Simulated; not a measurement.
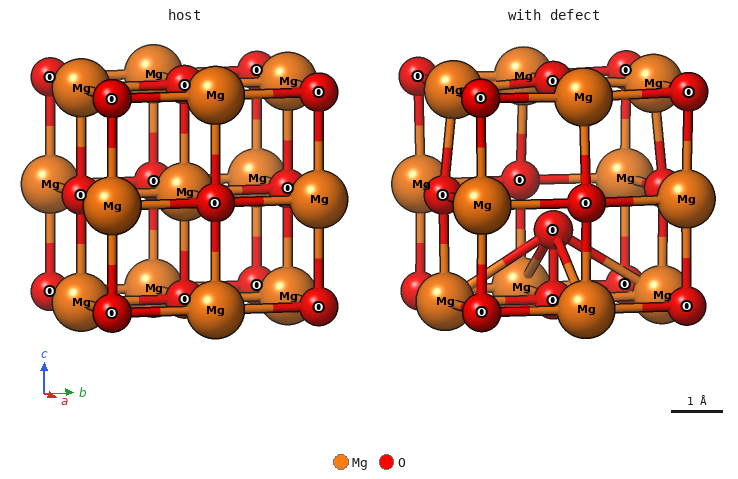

Left: perfect MgO. Right: the same region with one point defect, after relaxing the atoms in a supercell of 32 sites. Style: ball-and-stick. Shown: the atoms within 3.8 Å of one point, slightly off an axis.

Level of theory: DFT PBE, scalar-relativistic, plane waves, PAW. Settings: plane-wave cutoff 420 eV; k-point mesh 2 × 2 × 2; occupations gaussian; smearing width 0.01 eV; mesh shifted by (0.5, 0.5, 0.5); no spin polarisation. The cell is small and the k-mesh coarse, so the numbers are rough. The axes drawn are those of the host's conventional cell.

Which defect is it?

Answer. A magnesium atom is replaced by oxygen.

The charge state of the cell is 0.

How does the lattice respond?

Answer. In the host the Mg atom has 6 O at 2.13 Å; the O atom ends with 1 O at 1.39 Å. Of the host's atoms, an oxygen atom moves furthest from its site, by 0.14 Å. The O atom itself moves about 0.76 Å from where it was put, the exact value depending on how a shift of the host is counted.

Wall times with 32 atoms in the input, where recorded: PBE single point, 2.4 s on 4 threads of Arm Neoverse V1; PBE relaxation, 2.4 min on 4 threads of Arm Neoverse V2. Each time covers all that its run computed. The machines were shared, so the times are rough. The program was a development build.
